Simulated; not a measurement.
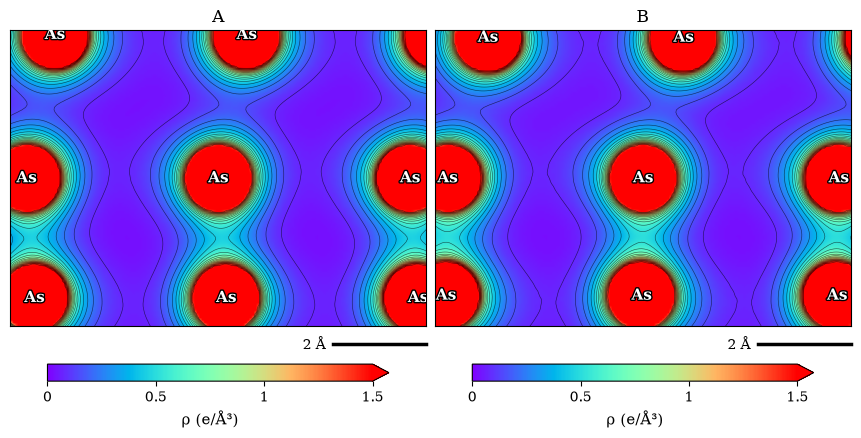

As. The valence electron density of two cells that differ in size and shape, on the (011̄) plane of each (indices in the axes of the calculation cell), at one length scale and on one colour scale; one has 21.3 and the other 22.3 Å³ an atom.

Space group R-3m.

Theory: DFT PBEsol, scalar-relativistic, plane waves, PAW.

In a PAW calculation such maps are meaningful between the atoms, not at the nuclei.

Which is the denser cell? Describe the effect of the change.

Panel B is the smaller cell, by 4 % in volume. From the larger cell to the smaller, the shortest As–As contact goes from 2.56 to 2.51 Å, and the density at its midpoint from 0.46 to 0.51 e/Å³; the pressure goes from −3.7 to 0.8 GPa.

Cost: two timed runs behind this (PBEsol single point; inputs of 2 atoms) took 31 s of wall time each, on one thread of Arm Neoverse V2. The hosts were shared with other jobs. The program was a development build.
